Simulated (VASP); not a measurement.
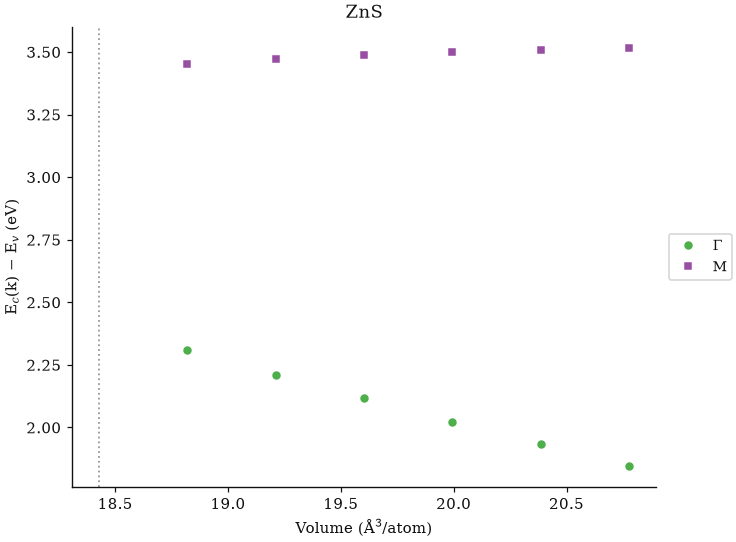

Lowest conduction level at each named k point, counted from the valence-band top at Γ. One run is left out (dotted line).

System: wurtzite ZnS, space group P6_3mc (No. 186), 4 atoms in the cell. The cell is scaled at fixed shape and fractional positions. At 19.60 Å³/atom, a = 3.811 Å, c = 6.234 Å (hexagonal axes). Method: PBEsol, VASP PAW PBE potentials, release 64 (Zn, S), no spin polarisation, no spin-orbit coupling, 8×8×5 k mesh, 520 eV cutoff, Fermi-Dirac smearing of 0.05 eV (VASP 6.6.1).

```
       volume  Γ (eV)  M (eV)
18.82 Å³/atom    2.31    3.45
19.21 Å³/atom    2.21    3.47
19.60 Å³/atom    2.12    3.49
19.99 Å³/atom    2.02    3.50
20.39 Å³/atom    1.93    3.51
20.78 Å³/atom    1.85    3.52
```

### Fill in the row for 18.43 Å³/atom.

Fits through the other points against the logarithm of the volume give 2.41 eV at Γ and 3.44 eV at M (straight lines). The run itself gives 2.41 and 3.43 eV, within 0.01 eV of the estimates.

### Which of these conduction levels is lowest, and does that change?

The lowest is the one at Γ, over the whole range, so among these points the gap stays direct.

### What are the deformation potentials dE/d ln V?

Straight lines against ln V have slopes of −4.7 eV at Γ and +0.7 eV at M.

The valence top at Γ is twofold at 18.43 Å³/atom and single at 20.78 Å³/atom, so the reference level changes its character along the series. The PAW data sets were made with another functional. LDA, GGA and most meta-GGA functionals understate gaps. The usual form of ZnS is zincblende, though both occur.

Wall times with 4 atoms in the input: PBEsol single point, 36 s; PBEsol equation of state (5 runs), 36 to 39 s each. They ran on one MPI rank of AMD EPYC 9R45 (Zen 5). Launch command: `mpirun -np 1 vasp_std > vasp.out`. Each time covers all that its run computed. The hosts were shared, so the times are rough.
